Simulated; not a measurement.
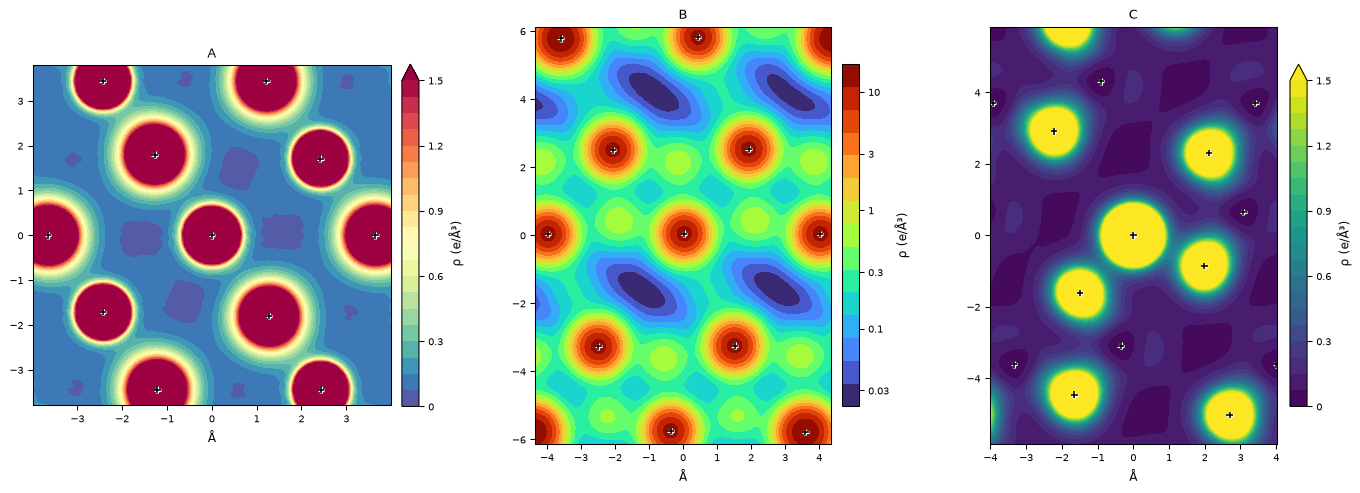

The valence electron density of 3 systems, each on a plane through atoms (crosses mark nuclei in the plane).

The calculation used DFT PBEsol, scalar-relativistic, plane waves, PAW.

System 1: NaMg15O16 (cell charge −1, with a compensating background) (cell with a defect), the (011̄) plane of the calculation cell. 

```
Na Mg O
1.0
    -4.21405    4.21405   -4.21405
     4.21405    4.21405    4.21405
     4.21405   -4.21405   -4.21405
Na Mg O
1 15 16
Direct
  0.25000 0.75000 0.00000
  0.00111 0.99889 0.00000
  0.49889 0.75000 0.75111
  0.75000 0.25000 0.00000
  0.25000 0.99889 0.75111
  0.49889 0.50111 0.00000
  0.00111 0.25223 0.75111
  0.75000 0.75000 0.50000
  0.49889 0.99889 0.49777
  0.75223 0.50111 0.75111
  0.00111 0.75000 0.24889
  0.25000 0.25000 0.50000
  0.00111 0.50111 0.50223
  0.74777 0.99889 0.24889
  0.49889 0.24777 0.24889
  0.25000 0.50111 0.24889
  0.25000 0.48818 0.73818
  0.98818 0.75000 0.73818
  0.50000 0.50000 0.50000
  0.75000 0.00000 0.75000
  0.25000 0.75000 0.50000
  0.50000 0.25000 0.75000
  0.00000 0.00000 0.50000
  0.75000 0.50000 0.25000
  0.51182 0.75000 0.26182
  0.75000 0.25000 0.50000
  0.98818 0.48818 0.00000
  0.25000 0.01182 0.26182
  0.00000 0.25000 0.25000
  0.75000 0.75000 0.00000
  0.51182 0.01182 0.00000
  0.25000 0.25000 0.00000
```

System 2: Al17HgN18 (cell with a defect), the (11̄0) plane of the calculation cell. Spin-polarised.

```cif
data_structure
_symmetry_space_group_name_H-M 'P 1'
_symmetry_Int_Tables_number 1
_cell_length_a 7.3433
_cell_length_b 7.3433
_cell_length_c 7.3433
_cell_angle_alpha 78.995
_cell_angle_beta 78.995
_cell_angle_gamma 78.995
_cell_volume 376.61
loop_
_atom_site_label
_atom_site_type_symbol
_atom_site_fract_x
_atom_site_fract_y
_atom_site_fract_z
_atom_site_occupancy
Hg1 Hg 0.05347 0.38680 0.05347 1
Al1 Al 0.05638 0.05301 0.39058 1
Al2 Al 0.39058 0.38972 0.71967 1
Al3 Al 0.71967 0.38972 0.39058 1
Al4 Al 0.39058 0.05301 0.05638 1
Al5 Al 0.05638 0.72391 0.71967 1
Al6 Al 0.39038 0.72371 0.39038 1
Al7 Al 0.72427 0.05761 0.72427 1
Al8 Al 0.71967 0.72391 0.05638 1
Al9 Al 0.77218 0.10551 0.11259 1
Al10 Al 0.77876 0.77933 0.44599 1
Al11 Al 0.11259 0.10551 0.77218 1
Al12 Al 0.44599 0.11209 0.44599 1
Al13 Al 0.11296 0.78399 0.11296 1
Al14 Al 0.77218 0.44592 0.77218 1
Al15 Al 0.11296 0.44629 0.45066 1
Al16 Al 0.44599 0.77933 0.77876 1
Al17 Al 0.45066 0.44629 0.11296 1
N1 N 0.90695 0.24028 0.90695 1
N2 N 0.92788 0.93063 0.26334 1
N3 N 0.26334 0.26122 0.59730 1
N4 N 0.59730 0.26122 0.26334 1
N5 N 0.26334 0.93063 0.92788 1
N6 N 0.92788 0.59667 0.59730 1
N7 N 0.26258 0.59591 0.26258 1
N8 N 0.59584 0.92917 0.59584 1
N9 N 0.59730 0.59667 0.92788 1
N10 N 0.97570 0.30903 0.35444 1
N11 N 0.98449 0.98050 0.64716 1
N12 N 0.35444 0.30903 0.97570 1
N13 N 0.64716 0.31782 0.64716 1
N14 N 0.31797 0.98468 0.31797 1
N15 N 0.97570 0.68778 0.97570 1
N16 N 0.31797 0.65131 0.65135 1
N17 N 0.64716 0.98050 0.98449 1
N18 N 0.65135 0.65131 0.31797 1
```

System 3: In15HgO24 (cell with a defect), the (011̄) plane of the calculation cell. Spin-polarised.

```
CELL_PARAMETERS angstrom
-5.51244 -3.18261 4.84570
5.51244 -3.18261 4.84570
0.00000 6.36521 4.84570
ATOMIC_POSITIONS crystal
Hg 0.63846 0.63846 0.63846
In 0.14230 0.14192 0.64209
In 0.14192 0.64209 0.14230
In 0.64209 0.14230 0.14192
In 0.85598 0.85598 0.85598
In 0.35474 0.35671 0.85892
In 0.35671 0.85892 0.35474
In 0.85892 0.35474 0.35671
In 0.35761 0.35761 0.35761
In 0.85811 0.85791 0.35590
In 0.85791 0.35590 0.85811
In 0.35590 0.85811 0.85791
In 0.14248 0.14248 0.14248
In 0.64267 0.64096 0.14295
In 0.64096 0.14295 0.64267
In 0.14295 0.64267 0.64096
O 0.60225 0.25089 0.39810
O 0.10184 0.74996 0.39656
O 0.10211 0.24896 0.89801
O 0.60048 0.75682 0.90433
O 0.25089 0.39810 0.60225
O 0.75682 0.90433 0.60048
O 0.74996 0.39656 0.10184
O 0.24896 0.89801 0.10211
O 0.39810 0.60225 0.25089
O 0.89801 0.10211 0.24896
O 0.90433 0.60048 0.75682
O 0.39656 0.10184 0.74996
O 0.38791 0.75892 0.60195
O 0.89838 0.25097 0.60213
O 0.89852 0.75077 0.10081
O 0.39750 0.24911 0.10303
O 0.60195 0.38791 0.75892
O 0.10081 0.89852 0.75077
O 0.10303 0.39750 0.24911
O 0.60213 0.89838 0.25097
O 0.75892 0.60195 0.38791
O 0.24911 0.10303 0.39750
O 0.25097 0.60213 0.89838
O 0.75077 0.10081 0.89852
```

**Match each panel to its system.**

Panel A is system 1, NaMg15O16: the plane holds Na, Mg and O. Mg–O (2.01 Å): the density is about 0.43 e/Å³ at the midpoint. Panel B is system 3, In15HgO24: the plane holds Hg and In. Panel C is system 2, Al17HgN18: the plane holds Hg, Al and N. Al–N (1.86 Å): ρ is about 0.72 e/Å³ halfway.

Cost: 3 timed runs behind this (PBEsol relaxation; inputs of 32 to 40 atoms) took 3.8 to 77 s of wall time each, on 8 threads of various Arm Neoverse processors. Launch command: `dft run input.yaml --threads 8 --pin off --max-ram 16384MiB --backend cpu --events-out ev --progress --plain --runs-dir out`. The hosts were shared, so the times are rough. The program was a development build.
